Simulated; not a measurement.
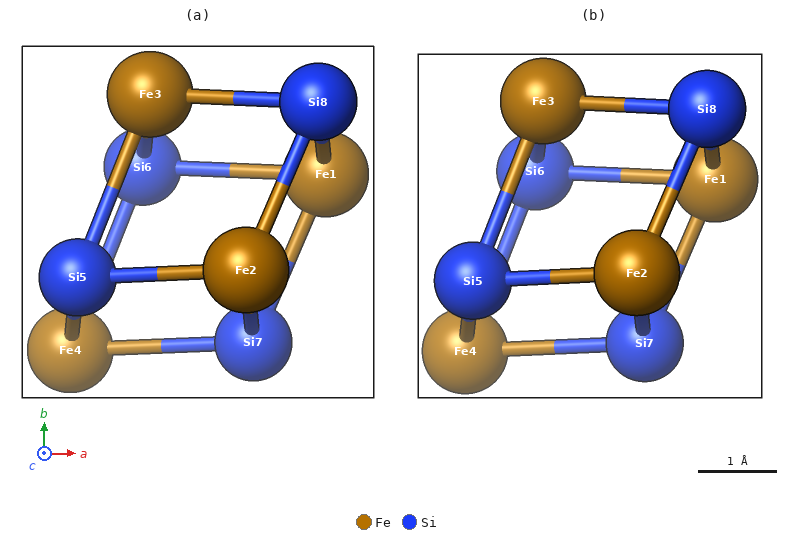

The structure of a crystal of FeSi (set up in P2_13) before (left) and after (right) a relaxation, at one scale.

Style: ball-and-stick. Shown: the cell of the calculation, along the c axis.

The run lets cell and atoms move.

Method: Kohn-Sham DFT of a periodic cell, PBE, built-in PAW.

Input file:
```yaml
crystal:
  lattice:
    - [4.5507, 0.0, 0.0]
    - [0.0, 4.5507, 0.0]
    - [0.0, 0.0, 4.5507]
  atoms:
    - { symbol: Fe, position: [0.86348, 0.63652, 0.36348], spin: 3.0 }
    - { symbol: Fe, position: [0.63652, 0.36348, 0.86348], spin: 3.0 }
    - { symbol: Fe, position: [0.36348, 0.86348, 0.63652], spin: 3.0 }
    - { symbol: Fe, position: [0.13652, 0.13652, 0.13652], spin: 3.0 }
    - { symbol: Si, position: [0.1576, 0.3424, 0.6576] }
    - { symbol: Si, position: [0.3424, 0.6576, 0.1576] }
    - { symbol: Si, position: [0.6576, 0.1576, 0.3424] }
    - { symbol: Si, position: [0.8424, 0.8424, 0.8424] }
hamiltonian:
  xc: pbe
  pseudopotentials: { kind: paw }
magnetization:
  spin_polarized: true
kpoints:
  mp_grid: { grid: [6, 6, 6] }
scf:
  occupations: { method: fermi_dirac, width: 0.05 }
output:
  forces: true
  stress: true
  eigenvalues: true
relax:
  f_tol: 0.01
  max_steps: 40
  cell: { stress_tol: 0.05 }
```

Command:
```bash
dft run input.yaml --threads 4 --pin off --max-ram 11264MiB --backend cpu --events-out ev --progress --plain --runs-dir out
```

**Describe what moved and what it gained.**

Over 6 accepted moves (8 points after the start) the energy falls by 37.1 meV per atom. The largest force component goes from 0.054 to 0.00014 eV/Å. Pressure: −10.43 GPa at the start and −0.01 GPa at the end. The line search rejected the trial step at point 2 of the run, counted from 0. At 1 point the geometry stayed and the basis and grid were re-selected for the new cell (energy shift of 0.2 meV per atom at most each time). The largest moves relative to the cell, 0.012 Å, are those of Si5, Si6, Si7 and Si8. Si8 goes along [−1 −1 −1]. Largest moves by element: Si 0.012 Å, Fe 0.003 Å. The drawn cell changes as follows: a = b = c 4.551 → 4.448 Å (−2.3 %); the volume changes by −6.6 %. Among the contacts that change: Fe1–Si6 2.374 → 2.311 Å, Fe1–Si6 (another image) 2.551 → 2.500 Å, Fe1–Si5 2.318 → 2.275 Å. The space group stays P2_13 (No. 198). At step 2 the optimiser overshot: the energy rose above the start, and later steps came back. The program noted that the starting moments weren't kept.

Run time: the PBE cell relaxation behind this (8 atoms in its input) took 1.9 min on 4 threads of Arm Neoverse V1, with a peak memory of 0.55 GiB. The host was shared, and the program was a development build.
